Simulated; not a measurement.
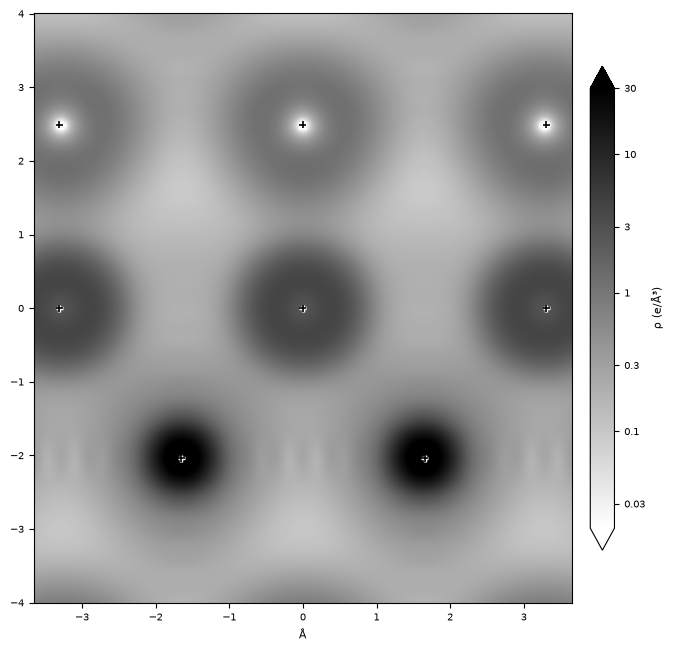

The valence charge density (pseudo) on a plane through atoms (crosses mark nuclei in the plane).

Level of theory: DFT PBEsol, scalar-relativistic, plane waves, PAW.

Candidates:
A. LiZn, a = 5.80 Å, b = 5.80 Å, c = 5.80 Å, α = 90.00°, β = 90.00°, γ = 90.00°. Space group Fd-3m; changed on purpose from its base cell (volume × 0.88); computed pressure about 8 GPa in this cell.
B. ZrGeS, a = 3.31 Å, b = 3.31 Å, c = 7.32 Å, α = 90.00°, β = 90.00°, γ = 90.00°. Space group P4/nmm; computed pressure about 60 GPa in this cell.
C. CdAu, a = 4.71 Å, b = 2.97 Å, c = 4.89 Å, α = 90.00°, β = 90.00°, γ = 90.00°. Space group Pmma; changed on purpose from its base cell (volume × 0.94, shape and atoms relaxed); computed pressure about 9 GPa in this cell.

Which candidate gave the map?

Answer. Candidate B: ZrGeS on the (010) plane of the conventional cell, which holds Zr, Ge and S. Zr–Ge (2.63 Å): ρ is about 0.4 e/Å³ halfway.

Timing: 3 timed runs behind this (inputs of 4 to 6 atoms) took 1.5 s to 1.7 min of wall time each, on one thread of AMD EPYC 9R45 (Zen 5) or Intel Xeon Platinum 8259CL (Skylake/Cascade Lake). The hosts were shared, and the program was a development build.
